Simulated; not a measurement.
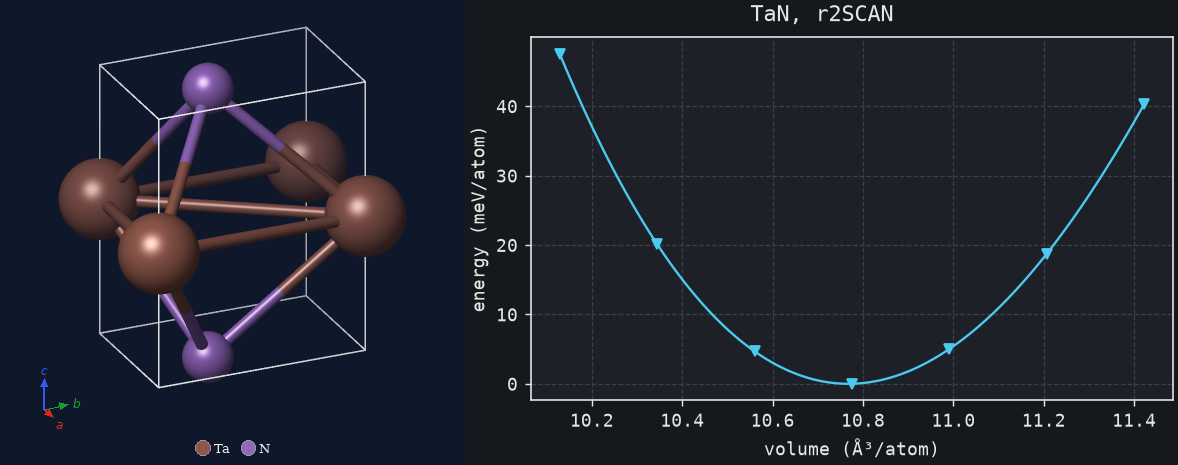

The picture above shows the energy against volume for TaN, space group P-6m2 (No. 187). The conventional cell is drawn beside the plot.

Structure:
```yaml
crystal:
  lattice:
    - [2.93800, 0.00000, 0.00000]
    - [-1.46900, 2.54438, 0.00000]
    - [0.00000, 0.00000, 2.88300]
  atoms:
    - { symbol: Ta, position: [0.00000, 0.00000, 0.50000] }
    - { symbol: N, position: [0.66667, 0.33333, 0.00000] }
```

Method: plane-wave DFT, no spin polarisation; energies at scaled volumes of the given cell, shape and fractions fixed, counted from the fit's minimum, third-order Birch-Murnaghan fit. Level: r2SCAN.

- k mesh: 10×10×9
- occupations: Fermi–Dirac
- smearing width: 0.05 eV
- potentials: built-in PAW
- wave cutoff: 500 eV
- density cutoff: 2000 eV

From this curve and the settings, what does the calculation give for the pressure at the same points?

The pressure falls from 25.17 GPa at volume 10.13 Å³/atom to −18.73 GPa at 11.42 Å³/atom, and changes sign near 10.77 Å³/atom.

```tsv
volume (Å³/atom)	pressure (GPa)
10.13	25.17
10.34	15.78
10.56	7.34
10.78	-0.25
10.99	-7.07
11.21	-13.21
11.42	-18.73
```

Caveats: the atomic fractions, and in a volume scan the shape, are frozen while scaling, which makes layered, chain and framework solids too stiff.

The r2SCAN equation of state behind this (2 atoms in its input) needed 18 s (wall time) on 2 threads of Arm Neoverse V2. The host was shared, so the time is rough. The program was a development build.
